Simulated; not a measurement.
**Geometry relaxation, with input and output: GaPH4 (part 3 of 3)**

The same run, continued: GaPH4 (18 atoms in the cell); DFT PBE, scalar-relativistic, plane waves, PAW, no spin polarisation; cutoff 420 eV, 1×1×1 k-mesh, Gaussian smearing of 0.05 eV. The structure derives from an entry of the Crystallography Open Database. It belongs to a series of runs on one base structure; here: cluster of 6 atoms cut as a sphere about cell point 3/8, cut bonds capped with H.

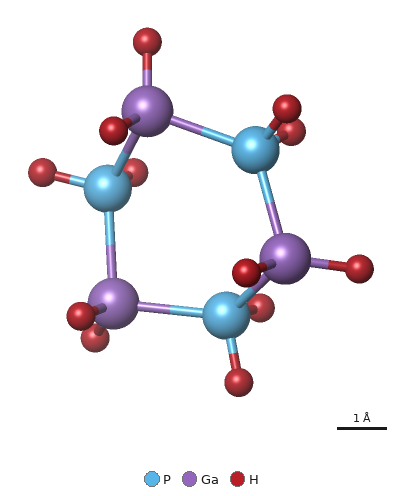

Fig. 1: The geometry at step 6 of the log (ball-and-stick view of the molecule without its box, seen at a tilt).

## Trajectory as extended XYZ, continued
```
18
Lattice="13.9000 0.0000 0.0000 0.0000 14.2000 0.0000 0.0000 0.0000 14.5000" Properties=species:S:1:pos:R:3:forces:R:3 step=3 energy=-13806.45737
P     6.3118    6.4618    9.2299    0.0611   0.0610   0.0479
Ga    4.7558    7.8817    8.0316   -0.1036   0.0070   0.0071
P     6.3118    9.0800    6.6118    0.0611   0.0479   0.0610
Ga    7.7317    4.9058    8.0315    0.0069  -0.1036   0.0071
P     8.9301    6.4618    6.6118    0.0480   0.0611   0.0610
Ga    7.7317    7.8815    5.0557    0.0069   0.0070  -0.1036
H     5.5471    5.6971   10.1526   -0.0163  -0.0162  -0.0581
H     7.0472    7.1974   10.2040   -0.0158  -0.0158  -0.0871
H     4.0414    6.8935    7.0435    0.0089   0.0875   0.0875
H     4.0319    8.8638    9.0139    0.0664  -0.0608  -0.0607
H     5.5471   10.0027    5.8471   -0.0163  -0.0581  -0.0163
H     7.0472   10.0541    7.3474   -0.0158  -0.0871  -0.0158
H     6.7434    4.1916    7.0434    0.0876   0.0089   0.0876
H     8.7138    4.1819    9.0140   -0.0608   0.0664  -0.0608
H     9.8527    5.6970    5.8471   -0.0581  -0.0163  -0.0163
H     9.9042    7.1972    7.3473   -0.0871  -0.0158  -0.0158
H     6.7433    6.8933    4.3417    0.0876   0.0876   0.0090
H     8.7139    8.8639    4.3320   -0.0608  -0.0608   0.0665
18
Lattice="13.9000 0.0000 0.0000 0.0000 14.2000 0.0000 0.0000 0.0000 14.5000" Properties=species:S:1:pos:R:3:forces:R:3 step=4 energy=-13806.47223
P     6.3145    6.4645    9.2171   -0.0071  -0.0071  -0.0134
Ga    4.7495    7.8848    8.0347   -0.0077   0.0157   0.0158
P     6.3145    9.0672    6.6144   -0.0070  -0.0134  -0.0071
Ga    7.7349    4.8995    8.0346    0.0157  -0.0077   0.0158
P     8.9174    6.4644    6.6144   -0.0133  -0.0071  -0.0071
Ga    7.7348    7.8847    5.0494    0.0157   0.0158  -0.0076
H     5.5448    5.6948   10.1309    0.0012   0.0012  -0.0135
H     7.0519    7.2021   10.1836   -0.0035  -0.0035  -0.0255
H     4.0091    6.9124    7.0624   -0.0191   0.0229   0.0229
H     4.0546    8.8720    9.0221    0.0230  -0.0011  -0.0011
H     5.5448    9.9810    5.8448    0.0012  -0.0135   0.0012
H     7.0518   10.0337    7.3521   -0.0035  -0.0255  -0.0035
H     6.7623    4.1593    7.0623    0.0229  -0.0191   0.0229
H     8.7220    4.2047    9.0222   -0.0011   0.0229  -0.0011
H     9.8311    5.6947    5.8448   -0.0135   0.0012   0.0012
H     9.8839    7.2019    7.3520   -0.0255  -0.0035  -0.0035
H     6.7622    6.9123    4.3095    0.0229   0.0229  -0.0191
H     8.7221    8.8721    4.3547   -0.0011  -0.0011   0.0229
18
Lattice="13.9000 0.0000 0.0000 0.0000 14.2000 0.0000 0.0000 0.0000 14.5000" Properties=species:S:1:pos:R:3:forces:R:3 step=5 energy=-13806.48486
P     6.3072    6.4572    9.1974   -0.0594  -0.0594  -0.0520
Ga    4.7348    7.8939    8.0438    0.0538   0.0235   0.0235
P     6.3072    9.0475    6.6072   -0.0594  -0.0520  -0.0594
Ga    7.7440    4.8848    8.0437    0.0235   0.0539   0.0235
P     8.8977    6.4572    6.6072   -0.0520  -0.0594  -0.0594
Ga    7.7439    7.8938    5.0347    0.0235   0.0235   0.0540
H     5.5385    5.6885   10.1122    0.0051   0.0051   0.0122
H     7.0470    7.1973   10.1564    0.0156   0.0155   0.0174
H     3.9389    6.9471    7.0970   -0.0255  -0.0106  -0.0106
H     4.1002    8.8991    9.0492   -0.0015   0.0236   0.0236
H     5.5385    9.9623    5.8385    0.0051   0.0122   0.0051
H     7.0470   10.0065    7.3473    0.0155   0.0174   0.0155
H     6.7970    4.0892    7.0970   -0.0106  -0.0256  -0.0106
H     8.7491    4.2503    9.0493    0.0236  -0.0015   0.0236
H     9.8124    5.6884    5.8385    0.0122   0.0051   0.0051
H     9.8567    7.1970    7.3471    0.0174   0.0155   0.0155
H     6.7969    6.9469    4.2393   -0.0106  -0.0107  -0.0256
H     8.7491    8.8992    4.4004    0.0237   0.0237  -0.0015
18
Lattice="13.9000 0.0000 0.0000 0.0000 14.2000 0.0000 0.0000 0.0000 14.5000" Properties=species:S:1:pos:R:3:forces:R:3 step=6 energy=-13806.45258 accepted=F
P     6.2693    6.4193    9.1614    0.2288   0.2294   0.2163
Ga    4.7548    7.9166    8.0665   -0.2705  -0.0920  -0.0923
P     6.2693    9.0115    6.5693    0.2287   0.2163   0.2296
Ga    7.7667    4.9048    8.0665   -0.0918  -0.2708  -0.0925
P     8.8617    6.4193    6.5692    0.2164   0.2290   0.2295
Ga    7.7666    7.9165    5.0548   -0.0920  -0.0922  -0.2711
H     5.5244    5.6743   10.1107   -0.0385  -0.0384   0.0036
H     7.0305    7.1807   10.0943   -0.0460  -0.0460   0.0033
H     3.9288    6.9818    7.1318   -0.1101  -0.0018  -0.0017
H     4.1481    8.9311    9.0812    0.0354   0.0104   0.0104
H     5.5244    9.9608    5.8243   -0.0385   0.0036  -0.0384
H     7.0305    9.9444    7.3307   -0.0460   0.0033  -0.0460
H     6.8318    4.0790    7.1318   -0.0018  -0.1102  -0.0018
H     8.7811    4.2983    9.0813    0.0104   0.0353   0.0105
H     9.8109    5.6742    5.8242    0.0036  -0.0385  -0.0385
H     9.7946    7.1805    7.3305    0.0033  -0.0460  -0.0460
H     6.8316    6.9817    4.2292   -0.0018  -0.0018  -0.1102
H     8.7811    8.9312    4.4484    0.0105   0.0105   0.0352
18
Lattice="13.9000 0.0000 0.0000 0.0000 14.2000 0.0000 0.0000 0.0000 14.5000" Properties=species:S:1:pos:R:3:forces:R:3 step=7 energy=-13806.49033
P     6.2971    6.4471    9.1895   -0.0057  -0.0057   0.0034
Ga    4.7329    7.8997    8.0495   -0.0088   0.0051   0.0051
P     6.2971    9.0396    6.5971   -0.0057   0.0035  -0.0057
Ga    7.7497    4.8829    8.0495    0.0051  -0.0088   0.0051
P     8.8898    6.4471    6.5971    0.0034  -0.0057  -0.0057
Ga    7.7497    7.8995    5.0328    0.0051   0.0051  -0.0088
H     5.5346    5.6846   10.1143   -0.0058  -0.0058  -0.0004
H     7.0408    7.1910   10.1455   -0.0004  -0.0004  -0.0096
H     3.9133    6.9611    7.1110   -0.0136   0.0077   0.0077
H     4.1186    8.9125    9.0626    0.0099   0.0085   0.0086
H     5.5346    9.9644    5.8346   -0.0058  -0.0004  -0.0058
H     7.0408    9.9956    7.3410   -0.0004  -0.0096  -0.0004
H     6.8110    4.0635    7.1110    0.0077  -0.0136   0.0077
H     8.7625    4.2687    9.0627    0.0086   0.0099   0.0086
H     9.8145    5.6845    5.8345   -0.0004  -0.0058  -0.0058
H     9.8458    7.1908    7.3409   -0.0096  -0.0004  -0.0004
H     6.8109    6.9609    4.2137    0.0077   0.0077  -0.0136
H     8.7626    8.9126    4.4188    0.0086   0.0086   0.0099
18
Lattice="13.9000 0.0000 0.0000 0.0000 14.2000 0.0000 0.0000 0.0000 14.5000" Properties=species:S:1:pos:R:3:forces:R:3 step=8 energy=-13806.49784
P     6.2797    6.4297    9.1699   -0.0040  -0.0040  -0.0011
Ga    4.7175    7.9134    8.0633   -0.0208   0.0006   0.0006
P     6.2797    9.0200    6.5797   -0.0040  -0.0011  -0.0039
Ga    7.7635    4.8675    8.0633    0.0005  -0.0209   0.0006
P     8.8702    6.4297    6.5797   -0.0011  -0.0040  -0.0040
Ga    7.7634    7.9133    5.0175    0.0005   0.0006  -0.0209
H     5.5223    5.6722   10.1033   -0.0025  -0.0025   0.0015
H     7.0287    7.1789   10.1168   -0.0003  -0.0004   0.0067
H     3.8339    7.0035    7.1534    0.0053   0.0169   0.0169
H     4.1731    8.9480    9.0982    0.0145  -0.0136  -0.0136
H     5.5222    9.9534    5.8222   -0.0026   0.0015  -0.0025
H     7.0287    9.9669    7.3290   -0.0003   0.0067  -0.0004
H     6.8534    3.9840    7.1534    0.0170   0.0054   0.0169
H     8.7980    4.3233    9.0983   -0.0136   0.0145  -0.0136
H     9.8034    5.6721    5.8221    0.0015  -0.0026  -0.0025
H     9.8171    7.1787    7.3288    0.0067  -0.0003  -0.0003
H     6.8533    7.0034    4.1342    0.0169   0.0169   0.0054
H     8.7980    8.9482    4.4733   -0.0136  -0.0136   0.0144
18
Lattice="13.9000 0.0000 0.0000 0.0000 14.2000 0.0000 0.0000 0.0000 14.5000" Properties=species:S:1:pos:R:3:forces:R:3 step=9 energy=-13806.49920
P     6.2671    6.4172    9.1615   -0.0002  -0.0004  -0.0214
Ga    4.7118    7.9192    8.0691   -0.0226   0.0130   0.0129
P     6.2672    9.0117    6.5672   -0.0002  -0.0214  -0.0004
Ga    7.7693    4.8618    8.0691    0.0131  -0.0226   0.0127
P     8.8618    6.4171    6.5671   -0.0214  -0.0001  -0.0001
Ga    7.7692    7.9191    5.0118    0.0130   0.0127  -0.0226
H     5.5110    5.6610   10.0969   -0.0031  -0.0030  -0.0017
H     7.0172    7.1674   10.1064    0.0006   0.0006   0.0105
H     3.7834    7.0327    7.1826    0.0146   0.0084   0.0084
H     4.2183    8.9663    9.1165   -0.0014  -0.0076  -0.0076
H     5.5110    9.9471    5.8110   -0.0031  -0.0017  -0.0031
H     7.0172    9.9566    7.3175    0.0006   0.0105   0.0006
H     6.8827    3.9335    7.1825    0.0083   0.0146   0.0085
H     8.8164    4.3685    9.1165   -0.0077  -0.0014  -0.0075
H     9.7971    5.6609    5.8109   -0.0017  -0.0031  -0.0031
H     9.8067    7.1672    7.3173    0.0106   0.0006   0.0006
H     6.8825    7.0324    4.0838    0.0082   0.0084   0.0145
H     8.8164    8.9664    4.5185   -0.0076  -0.0074  -0.0014
```

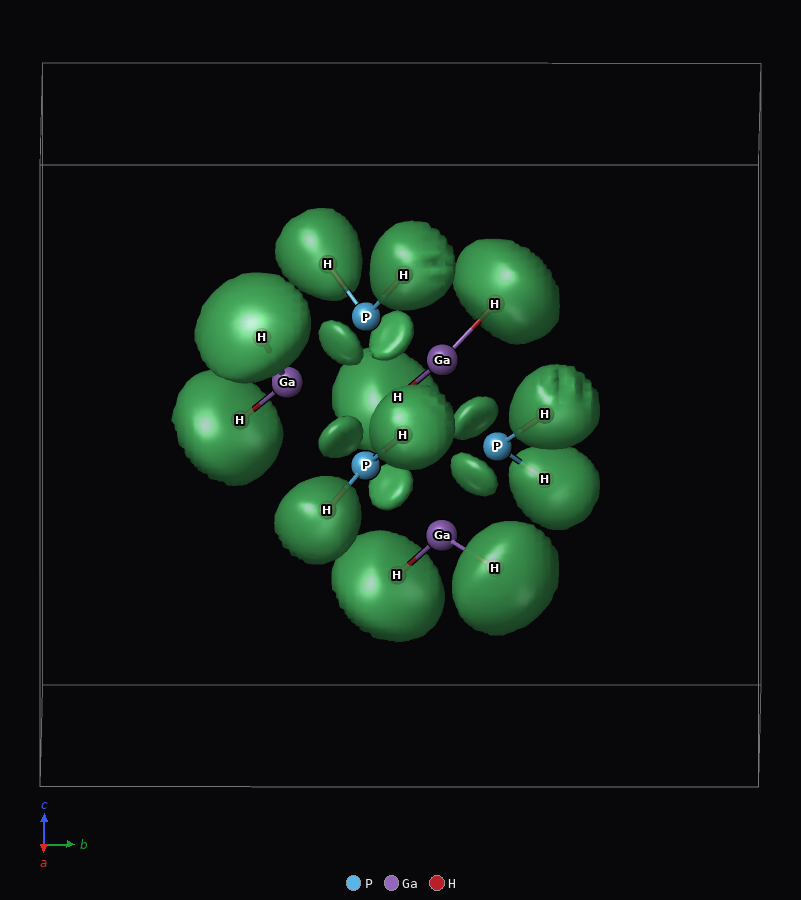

Fig. 2: Isosurface of the electron localisation function at 0.9 (green), seen at an oblique angle. Only the valence region is drawn (cores and ρ < 0.01 e/Å³ removed). Sticks mark near contacts. Counts are for one cell; the picture repeats the cell along the surface. Profiles from the grid: P–H (1.42 Å): the ELF climbs to about 1 towards the hydrogen, as it does in any bond to H; a covalent bond by its length. Ga–H (1.56 Å): the ELF climbs to about 1 towards the hydrogen. The plotted fields are those of the smooth pseudo-waves, so they aren't physical inside the PAW spheres.

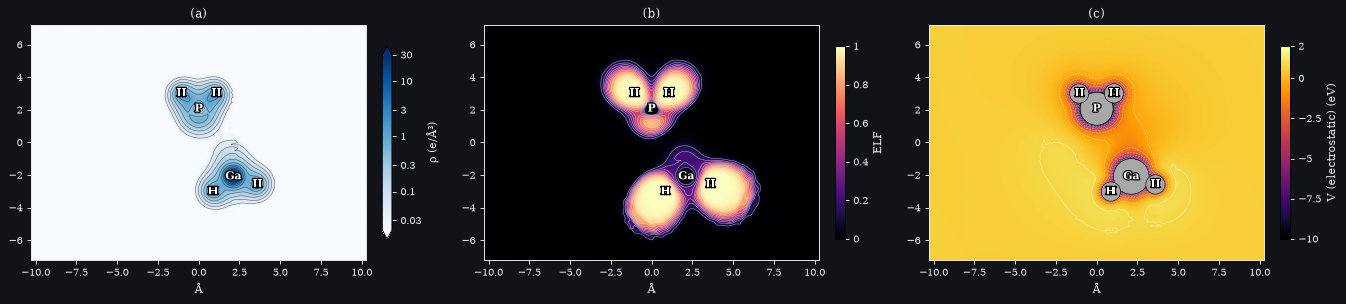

Fig. 3: (a) valence charge density (pseudo); (b) electron localisation function; (c) electrostatic potential (local pseudopotential plus Hartree) felt by an electron on the (11̄0) plane of the calculation cell, a cut from vacuum to vacuum. Grey discs, where drawn, cover atomic cores. The plane passes through P, Ga and H nuclei. Ga–H (1.56 Å): the density is about 0.93 e/Å³ at the midpoint, with its minimum of 0.81 e/Å³ about 0.9 Å from Ga; the ELF climbs to about 1 towards the hydrogen. The density dies away to nearly zero in the vacuum.

The run was set up as follows.

## Input
```yaml
crystal:
  lattice:
    - [13.9, 0.0, 0.0]
    - [0.0, 14.2, 0.0]
    - [0.0, 0.0, 14.5]
  atoms:
    - { symbol: P, position: [0.4536091415, 0.4545892301, 0.6453588882] }
    - { symbol: Ga, position: [0.354597026, 0.5515095404, 0.5504438257] }
    - { symbol: P, position: [0.4536091415, 0.6484298506, 0.4555287633] }
    - { symbol: Ga, position: [0.5526212571, 0.3576689198, 0.5504438257] }
    - { symbol: P, position: [0.6516333726, 0.4545892301, 0.4555287633] }
    - { symbol: Ga, position: [0.5526212571, 0.5515095404, 0.3606137008] }
    - { symbol: H, position: [0.3946280349, 0.3968542032, 0.7018993973] }
    - { symbol: H, position: [0.5125902482, 0.512324257, 0.7018993973] }
    - { symbol: H, position: [0.2893855208, 0.487675743, 0.4879307276] }
    - { symbol: H, position: [0.2893855208, 0.6153433377, 0.6129569238] }
    - { symbol: H, position: [0.3946280349, 0.7061648776, 0.3989882541] }
    - { symbol: H, position: [0.5125902482, 0.7061648776, 0.5120692724] }
    - { symbol: H, position: [0.4874097518, 0.2938351224, 0.4879307276] }
    - { symbol: H, position: [0.6178327623, 0.2938351224, 0.6129569238] }
    - { symbol: H, position: [0.7106144792, 0.3968542032, 0.3989882541] }
    - { symbol: H, position: [0.7106144792, 0.512324257, 0.5120692724] }
    - { symbol: H, position: [0.4874097518, 0.487675743, 0.2981006027] }
    - { symbol: H, position: [0.6178327623, 0.6153433377, 0.2981006027] }
basis:
  ecutwfc: 420
kpoints:
  mp_grid: { grid: [1, 1, 1] }
hamiltonian:
  xc: pbe
scf:
  occupations: { method: gaussian, width: 0.05 }
output:
  forces: true
  eigenvalues: true
  populations: true
  write_density: true
  write_potential: true
  elf: true
  volumetric_format: npy
relax:
  adjacent_minimum: "off"
  f_tol: 0.03
  max_steps: 40
```

Launched with:
```bash
dft run input.yaml --threads 4 --pin off --max-ram 11264MiB --backend cpu --events-out ev --progress --plain --runs-dir out
```

## Summary

```csv
quantity,value
outcome,converged
electrons treated,66
free energy,−13806.4992 eV
Fermi energy,−3.606 eV
gap on the k-point mesh,4.82 eV
final volume,2862.01 Å³
largest force (length of the vector) at the end,0.029 eV/Å
hardware,"4 threads of Arm Neoverse V2, 24 GiB of memory available, shared host"
wall time,39 s (CPU time 2.4 min)
peak memory,1.5 GiB
```

## Notes

The program warns: the exchange-correlation potential is rough where the density is thin.
